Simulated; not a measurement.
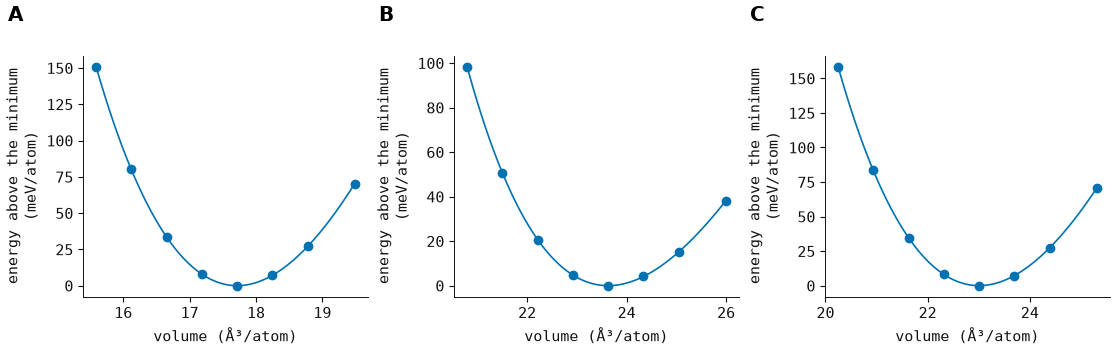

Each panel shows the energy above the minimum against volume for one of these solids: BiPt, P6_3/mmc (No. 194); In₂Au, Fm-3m (No. 225); ScPt, Pm-3m (No. 221).

Method: third-order Birch-Murnaghan fit to density functional energies at scaled volumes of the given relaxed cell, shape and atoms relaxed at each volume (as far as symmetry leaves them free); energies count from the fitted minimum; plane waves with PAW datasets, Γ-centred k mesh. Level: r2SCAN, no spin polarisation.

> Match the panels to the solids.

A is ScPt (energy above the minimum from 0.0 meV/atom to 151.0 meV/atom, V0 17.72 Å³/atom, B0 151 GPa); B is In₂Au (energy above the minimum from 0.0 meV/atom to 98.4 meV/atom, V0 23.63 Å³/atom, B0 66.4 GPa); C is BiPt (energy above the minimum from 0.0 meV/atom to 158.6 meV/atom, V0 23.01 Å³/atom, B0 119 GPa).

Time and hardware: 24 of the runs behind this (inputs of 2 to 4 atoms) took 6.7 s to 3.7 min of wall time each (median 22 s), on one thread of various Arm Neoverse and Intel Xeon processors. The hosts were shared, so the times are rough. The program was a development build.
